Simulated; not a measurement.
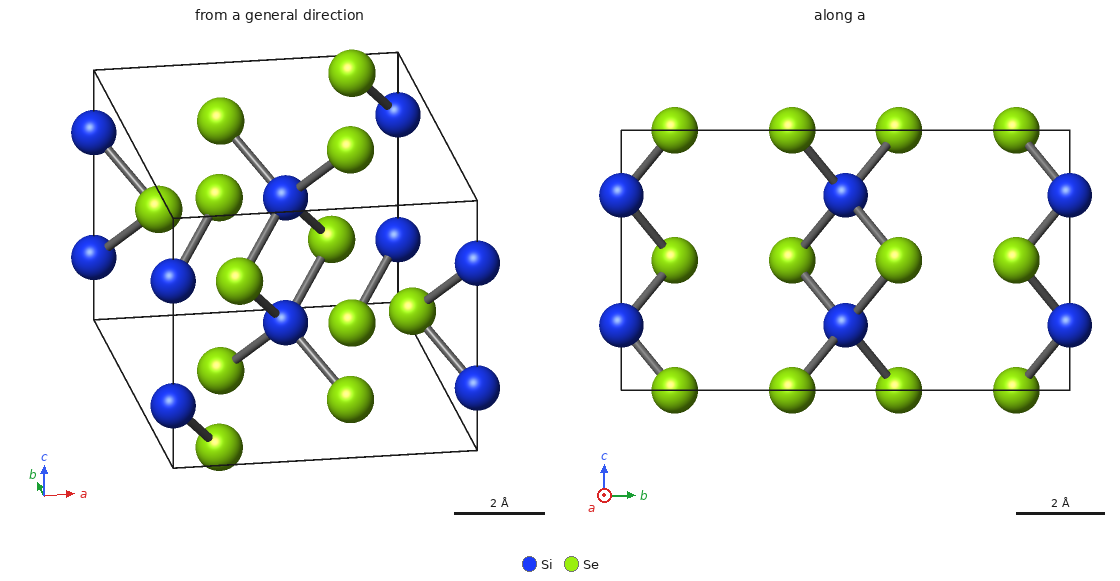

Crystal structure, ball-and-stick style, seen from a general direction and along the a axis. The lines enclose the conventional unit cell; boundary atoms appear with their images.

Cell: a = 6.940 Å, b = 10.248 Å, c = 5.943 Å, α = 90.00°, β = 90.00°, γ = 90.00°.

Bonds shown: Se–Si up to 2.68 Å (cut-off distances).

Determine the stoichiometry.

Answer. SiSe$_{2}$. The cell holds 4 Si, 8 Se, counting shared atoms by their share.

Lattice type?

Answer. Body-centred orthorhombic.

What is Se bonded to?

Answer. Each Se has two Si in a bent arrangement at about 2.3 Å.

Describe the connectivity.

Answer. The bonds build SiSe2 chains along [001].

The structure was taken from a structure as deposited in the Crystallography Open Database. The geometry comes from a coarse first relaxation with DFT PBE, scalar-relativistic, plane waves, PAW.

The PBE cell relaxation behind this (6 atoms in its input) took 5.9 min of wall time on 4 threads of Intel Xeon Platinum 8259CL (Skylake/Cascade Lake), with a peak memory of 0.87 GiB. The host was shared, so the time is rough. The program was a development build.
